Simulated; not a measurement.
## Energy of CsI along an even scaling of the cell

System: CsI (Pm-3m, 2 atoms in the cell).
Method: Kohn-Sham DFT of a periodic cell, LDA, spin-orbit coupling, all-electron LAPW, scalar-relativistic, no spin polarisation.

The 7 runs differ only in the geometry, by an even scaling of the cell at fixed fractional positions. The structure derives from an entry of the Crystallography Open Database.

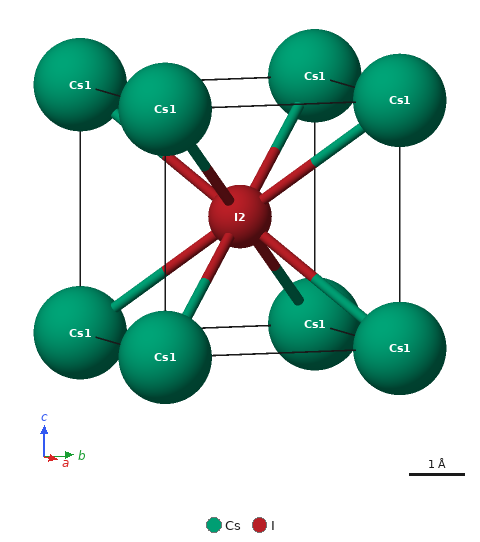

Figure 1. The structure of run 4 (ball-and-stick view of the cell of the calculation, seen slightly off an axis; atoms are numbered from 1 in the order of the input).

**Input of run 4**
```yaml
crystal:
  lattice:
    - [4.5667, 0.0, 0.0]
    - [0.0, 4.5667, 0.0]
    - [0.0, 0.0, 4.5667]
  atoms:
    - { symbol: Cs, position: [0.0, 0.0, 0.0] }
    - { symbol: I, position: [0.5, 0.5, 0.5] }
kpoints:
  mp_grid: { grid: [5, 5, 5] }
scf:
  occupations: { method: fermi_dirac, width: 0.1 }
hamiltonian:
  xc: lda
  pseudopotentials: { kind: all_electron, lapw: { basis_error: 0.001 } }
magnetization:
  noncollinear: true
  spin_orbit: true
output:
  forces: true
  stress: true
  eigenvalues: true
```

Command:
```bash
dft run input.yaml --threads 1 --pin off --max-ram 3072MiB --backend cpu --events-out ev --progress --plain --runs-dir out
```

Lattice vectors (Å) and fractional positions of run 4:
```
   4.566700    0.000000    0.000000
   0.000000    4.566700    0.000000
   0.000000    0.000000    4.566700
Cs  0.000000  0.000000  0.000000
I   0.500000  0.500000  0.500000
```

Run 5 differs from it as follows:
```diff
-    - [4.5667, 0.0, 0.0]
-    - [0.0, 4.5667, 0.0]
-    - [0.0, 0.0, 4.5667]
+    - [4.5969439277, 0.0, 0.0]
+    - [0.0, 4.5969439277, 0.0]
+    - [0.0, 0.0, 4.5969439277]
```

**Results, with one run withheld**

| run | volume per atom (Å³) | free energy per atom, from the lowest run given (meV) | pressure (GPa) | gap on the mesh (eV) |
| --- | --- | --- | --- | --- |
| 1 | 44.762 | 0.00 | −0.71 | 3.47 |
| 2 | 45.714 | 5.01 | −0.97 | 3.40 |
| 3 | 46.666 | 11.45 | −1.19 | 3.34 |
| 4 | 47.619 | 19.15 | −1.39 | 3.28 |
| 5 | 48.571 | ? | ? | ? |
| 6 | 49.523 | 37.63 | −1.70 | 3.16 |
| 7 | 50.476 | 48.13 | −1.83 | 3.11 |

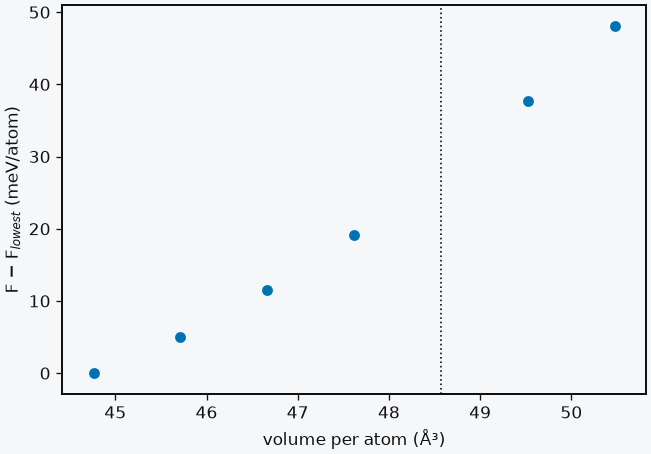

Figure 2. Free energy per atom of the runs given; the dotted line marks run 5.

Fit the runs given and predict run 5.

A cubic polynomial in V^(−2/3) (the Birch–Murnaghan form), fitted to the 6 runs given, misses them by under 0.01 meV per atom. With x = V^(−2/3) − 0.07636 Å⁻², it reads F = 17.212 − 7821.9 x + 6.6067e+05 x² + 6.2433e+06 x³ (meV per atom). At run 5 it gives 27.93 meV per atom, and the run itself gives 27.92. The slope of the fit gives a pressure −dF/dV of −1.56 GPa there, and the run prints −1.56 GPa. The fit has no minimum inside this range. The gap on the mesh goes, without turning, from 3.47 eV in run 1 to 3.11 eV in run 7; run 5 has 3.22 eV. These are gaps of this functional on this mesh, which can miss the band edges; they aren't the measured gap.

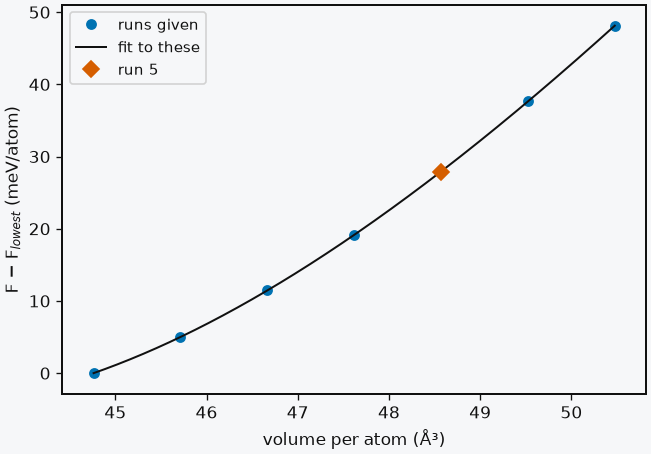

Figure 3. The fit and the withheld run.

**Output, shortened to warnings, some set-up lines, iterations and results (run 5)**
```
Basis set: ecut = 89.47175802080965 eV, 179 PW (Γ), exchange–correlation at level 2
Symmetry: 48 space group operations + 48 with time reversal
k-points: 10 of 125
Initial density: superposition of atomic densities (chi_scale 0.1, normalization cell, long waves kept (reshape's long-wave potential 0.00 eV rms))
[...]
SCF iter   1: F=—  HF=-405370.951508 eV  |F-HF|=—  |Δ(HF+E_count)|=         —  Δρ=8.23e-3  dr2=2.39e-1  dr2_m=0.00e0 (ungated)  ethr=4.98e-4  |M|=0.00e0 ∫|m|=0.00e0 μB  …
SCF iter   2: F=—  HF=-405370.852092 eV  |F-HF|=—  |Δ(HF+E_count)|=   9.94e-2  Δρ=5.82e-3  dr2=1.25e-1  dr2_m=0.00e0 (ungated)  ethr=4.98e-4  |M|=0.00e0 ∫|m|=0.00e0 μB  …
SCF iter   3: F=—  HF=-405370.804228 eV  |F-HF|=—  |Δ(HF+E_count)|=   4.79e-2  Δρ=2.40e-3  dr2=2.31e-2  dr2_m=0.00e0 (ungated)  ethr=2.60e-4  |M|=0.00e0 ∫|m|=0.00e0 μB  …
SCF iter   4: F=—  HF=-405370.802628 eV  |F-HF|=—  |Δ(HF+E_count)|=   1.60e-3  Δρ=5.10e-4  dr2=9.81e-4  dr2_m=0.00e0 (ungated)  ethr=2.04e-6  |M|=0.00e0 ∫|m|=0.00e0 μB  …
SCF iter   5: F=—  HF=-405370.802414 eV  |F-HF|=—  |Δ(HF+E_count)|=   2.14e-4  Δρ=1.15e-4  dr2=1.96e-5  dr2_m=0.00e0 (ungated)  ethr=2.04e-6  |M|=0.00e0 ∫|m|=0.00e0 μB  …
SCF iter   6: F=—  HF=-405370.802419 eV  |F-HF|=—  |Δ(HF+E_count)|=   4.53e-6  Δρ=3.75e-5  dr2=1.86e-6  dr2_m=0.00e0 (ungated)  ethr=4.08e-8  |M|=0.00e0 ∫|m|=0.00e0 μB  …
SCF iter   7: F=—  HF=-405370.802418 eV  |F-HF|=—  |Δ(HF+E_count)|=   8.88e-7  Δρ=1.83e-5  dr2=5.16e-7  dr2_m=0.00e0 (ungated)  ethr=3.88e-9  |M|=0.00e0 ∫|m|=0.00e0 μB  …
SCF iter   8: F=-405370.802418 eV  HF=-405370.802418 eV  |F-HF|=6.98e-9  |Δ(HF+E_count)|=   3.39e-7  Δρ=4.21e-6  dr2=4.08e-8  dr2_m=0.00e0 (ungated)  ethr=1.08e-9  |M|=0.00e0 …
SCF 1 converged in 8 iterations: F = -405370.802418 eV  dr2 = 4.08e-8
SCF converged after 8 iterations
Magnetization: |M| = 0.0000 μB,  M = (+0.0000, +0.0000, +0.0000) μB
Absolute magnetization: 0.0000 μB (∫|m|)
  site 0: m = (+0.0000, +0.0000, +0.0000) μB, |m| = 0.0000 μB  (R = 2.00 Å)
  site 1: m = (+0.0000, +0.0000, +0.0000) μB, |m| = 0.0000 μB  (R = 1.98 Å)
Free energy (F): -405370.802418 eV
Harris-Foulkes:  -405370.802418 eV  (|F-HF|=6.98e-9)
Internal energy: -405370.802418 eV  (E = F + TS)
E sigma→0 (E₀):  -405370.802418 eV
Entropy (-TS):   -0.000000 eV (-0.000 meV/atom)
Fermi energy:    7.468411 eV
--- Per-component energies (eV) ---
  E_band       = -2596.281361
  E_kinetic    = 430577.620935
  E_xc         = -9862.683998
  E_electrostatic = -826085.739355  (all electrons and nuclei)
  E_smearing   = -0.000000  (= −TS)
  E_closure    = 0.000000  (closes the sum)
  E_atoms      = -405364.649067  (free atoms, spherical and without spin; not in F)
  Σ components = -405370.802418   (vs F -405370.802418, Δ=0.00e0)
  Basis errors (estimates in eV, not in F): energy 2.7e-4 per atom: plane waves 2.4e-4 (1.2e-4 summed), levels above the bands 1.0e-22, relativity 1.7e-9, radial functions 3.2e-5, core shells 1.7e-6; eigenvalues (radial functions only) 8.5e-6; not estimated: angular momenta, meshes, grids; target …
--- Forces (eV/Å), atoms counted from 1 ---
  atom   1  Cs    -0.00000000     0.00000000     0.00000000
  atom   2  I      0.00000000     0.00000000     0.00000000
  max |Σ_I F_I| component: 1.48e-25 eV/Å
--- Stress (GPa, compression-positive) ---
       -1.558082      -0.000000       0.000000
       -0.000000      -1.558082       0.000000
        0.000000       0.000000      -1.558082
  P = ⅓ Tr σ = -1.5581 GPa (-15.581 kbar)
```

Time and hardware: 7 timed runs behind this (LDA single point with spin-orbit coupling; inputs of 2 atoms) needed 12 to 13 s of wall time each (median 13 s), on one thread of Intel Xeon Platinum 8488C (Sapphire Rapids). The hosts were shared, so the times are rough. The program was a development build.
